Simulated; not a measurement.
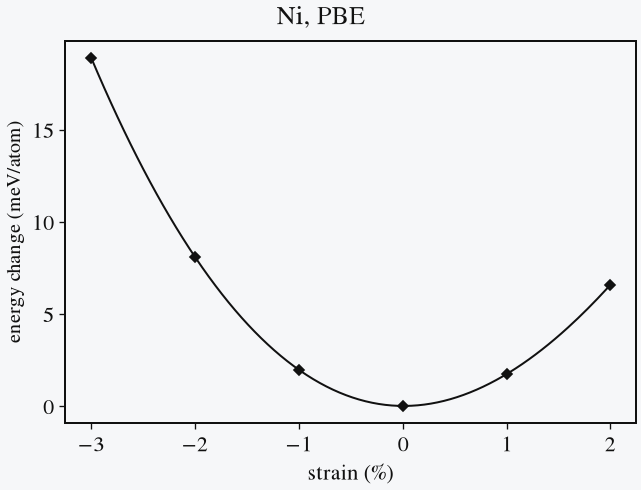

Plotted: energy change against strain for Ni, space group Fm-3m (No. 225).

Starting cell:
```yaml
crystal:
  lattice:
    - [1.75926, 1.75926, 0.00000]
    - [-1.75926, 1.75926, 0.00000]
    - [0.00000, 0.00000, 3.51852]
  atoms:
    - { symbol: Ni, position: [0.00000, 0.00000, 0.00000] }
    - { symbol: Ni, position: [0.50000, 0.50000, 0.50000] }
```

How it was computed, with an electronic-structure code: energy, stress and cell of a relaxed crystal along a series of strains, atoms and what the cell freedom names relaxed within the symmetry; stress is positive in compression; plane waves with PAW datasets, Γ-centred k mesh; energies extrapolated to zero smearing. Level: PBE, collinear spin. The state reached is ferromagnetic.

- wave cutoff: 420 eV
- k mesh: 20×20×14
- occupations: Gaussian
- smearing width: 0.1 eV
- strain kind: biaxial in the ab plane
- cell freedom: length and tilt of c free

From this curve and the settings, what does the calculation give for the volume change, c/a and stress xx at the same points?

The volume change rises from −2.82 % at strain −3 % to 1.63 % at 2 %. The c/a falls from 1.5058 at strain −3 % to 1.3544 at 2 %. The stress xx falls from 9.76 GPa at strain −3 % to −4.51 GPa at 2 %, and changes sign near 0 %.

```csv
strain (%),volume change (%),c/a,stress xx (GPa)
-3,-2.82,1.5058,9.76
-2,-1.85,1.4748,6.12
-1,-0.91,1.4442,2.89
0,0.00,1.4142,0.03
1,0.85,1.3843,-2.44
2,1.63,1.3544,-4.51
```

Wall time of the runs with 2 atoms in the input: PBE single point, 33 s on one thread of Intel Xeon Platinum 8375C (Ice Lake); PBE cell relaxation (5 runs), 2.5 to 3.7 min each on one thread of Intel Xeon Platinum 8259CL (Skylake/Cascade Lake). The times give a sense of scale, and aren't a controlled comparison. The hosts were shared with other jobs. The program was a development build.
